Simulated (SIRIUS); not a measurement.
**A series of single points on PdTe2**

System: PdTe2 (P-3m1, 3 atoms in the cell).
Method: Kohn-Sham DFT of a periodic cell, PBEsol, dojo-sr-pbesol-0.4.1-standard, no spin polarisation (SIRIUS 7.12.0).

The 7 runs differ only in the geometry, by an even scaling of the cell at fixed fractional positions. The structure derives from an entry of the Crystallography Open Database.

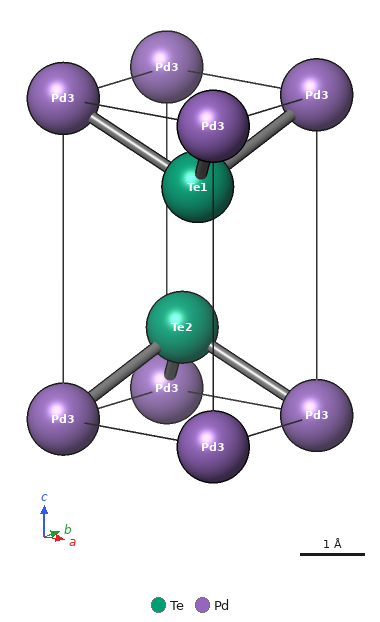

Figure 1. The structure of run 4 (ball-and-stick view of the cell of the calculation, seen slightly off an axis; atoms are numbered from 1 in the order of the input). An atom can appear more than once, as a periodic image.

**Input of run 4**
```
{
  "control": {
    "processing_unit": "cpu",
    "verbosity": 2,
    "num_bands_to_print": 35,
    "print_forces": true,
    "print_stress": true
  },
  "parameters": {
    "electronic_structure_method": "pseudopotential",
    "xc_functionals": ["XC_GGA_X_PBE_SOL", "XC_GGA_C_PBE_SOL"],
    "gk_cutoff": 9.1,
    "pw_cutoff": 18.2,
    "ngridk": [8, 8, 5],
    "shiftk": [0, 0, 0],
    "smearing": "fermi_dirac",
    "smearing_width": 0.0018374661,
    "num_bands": 35,
    "num_mag_dims": 0,
    "num_dft_iter": 100,
    "energy_tol": 1e-08,
    "density_tol": 1e-06
  },
  "iterative_solver": {
    "type": "davidson",
    "min_tolerance": 1e-10
  },
  "mixer": {
    "type": "anderson",
    "beta": 0.7,
    "max_history": 8
  },
  "settings": {
    "tol_ne": 1e-10,
    "pseudo_grid_cutoff": 6.5
  },
  "unit_cell": {
    "lattice_vectors": [
      [1.0, 0.0, 0.0],
      [-0.5, 0.86602540379, 0.0],
      [0.0, 0.0, 1.269961600396]
    ],
    "lattice_vectors_scale": 7.6278795021,
    "atom_coordinate_units": "lattice",
    "atom_types": ["Te", "Pd"],
    "atom_files": {
      "Te": "Te.json",
      "Pd": "Pd.json"
    },
    "atoms": {
      "Te": [
        [0.6666666667, 0.3333333333, 0.75],
        [0.3333333333, 0.6666666667, 0.25]
      ],
      "Pd": [
        [0.0, 0.0, 0.0]
      ]
    }
  }
}
```

Command:
```bash
upf_to_json Te.upf
upf_to_json Pd.upf
OMP_NUM_THREADS=4 sirius.scf --input=sirius.json --output=out.json --task=0
```

Lattice vectors (Å) and fractional positions of run 4:
```
   4.036500    0.000000    0.000000
  -2.018250    3.495712    0.000000
   0.000000    0.000000    5.126200
Te  0.666667  0.333333  0.750000
Te  0.333333  0.666667  0.250000
Pd  0.000000  0.000000  0.000000
```

Run 5 has the same physical settings and fractional positions; its lattice vectors (Å) are:
```
   4.063233    0.000000    0.000000
  -2.031616    3.518863    0.000000
   0.000000    0.000000    5.160149
```

**Results, with one run withheld**

| run | volume per atom (Å³) | free energy per atom, from the lowest run given (meV) | pressure (GPa) |
| --- | --- | --- | --- |
| 1 | 22.664 | 63.72 | 10.44 |
| 2 | 23.147 | 36.58 | 7.61 |
| 3 | 23.629 | 17.46 | 5.09 |
| 4 | 24.111 | 5.50 | 2.85 |
| 5 | 24.593 | ? | ? |
| 6 | 25.075 | 0.00 | −0.92 |
| 7 | 25.558 | 5.14 | −2.51 |

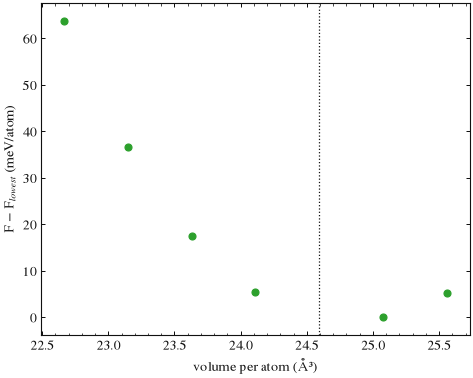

Figure 2. Free energy per atom of the runs given; the dotted line marks run 5.

Fit the runs given and predict run 5.

A cubic polynomial in V^(−2/3) (the Birch–Murnaghan form), fitted to the 6 runs given, misses them by at most 0.02 meV per atom. With x = V^(−2/3) − 0.12020 Å⁻², it reads F = 7.7514 + 6332.1 x + 1.1945e+06 x² + 4.2696e+06 x³ (meV per atom). At run 5 it gives −0.09 meV per atom, and the run itself gives −0.09. The slope of the fit gives a pressure −dF/dV of 0.88 GPa there, and the run prints 0.85 GPa. The fit has its minimum at 24.825 Å³ per atom, where V d²F/dV² gives 91.9 GPa. Cell shape and fractional positions are held, so this is the stiffness under even scaling; the relaxed bulk modulus wasn't computed and can be far lower in a crystal of layers, chains or molecules like this one.

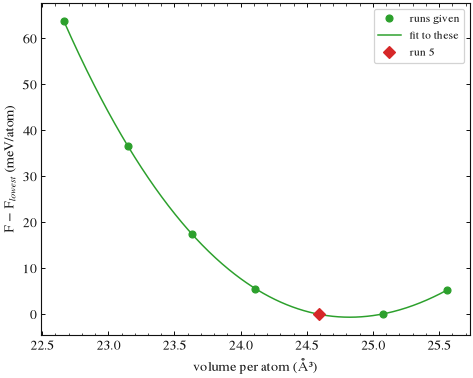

Figure 3. The fit and the withheld run.

**Some lines of the output (run 5)**
```
[...]
[find] Free energy (E-TS)             :    -344.25785478 (Ha),    -688.51570957 (Ry)
[find] Efermi                         :       0.47311090
[find] Total energy                   :    -344.25730802 (Ha),    -688.51461605 (Ry)
[find] Free energy (E-TS)             :    -344.25785478 (Ha),    -688.51570956 (Ry)
[find] Efermi                         :       0.47310615
[find] Total energy                   :    -344.25730814 (Ha),    -688.51461628 (Ry)
[find] Free energy (E-TS)             :    -344.25785482 (Ha),    -688.51570963 (Ry)
[find] Efermi                         :       0.47311892
[find] Total energy                   :    -344.25730814 (Ha),    -688.51461627 (Ry)
[find] Free energy (E-TS)             :    -344.25785482 (Ha),    -688.51570964 (Ry)
[find] Efermi                         :       0.47311791
[find] Total energy                   :    -344.25730813 (Ha),    -688.51461627 (Ry)
[find] Efermi                         :       0.47311718
[find] Efermi                         :       0.47311716
```

Timing: 7 timed runs behind this (PBEsol single point; inputs of 3 atoms) took 53 to 64 s of wall time each (median 57 s), on 4 threads of Intel Xeon Platinum 8375C (Ice Lake). The hosts were shared with other jobs, which can slow a run.
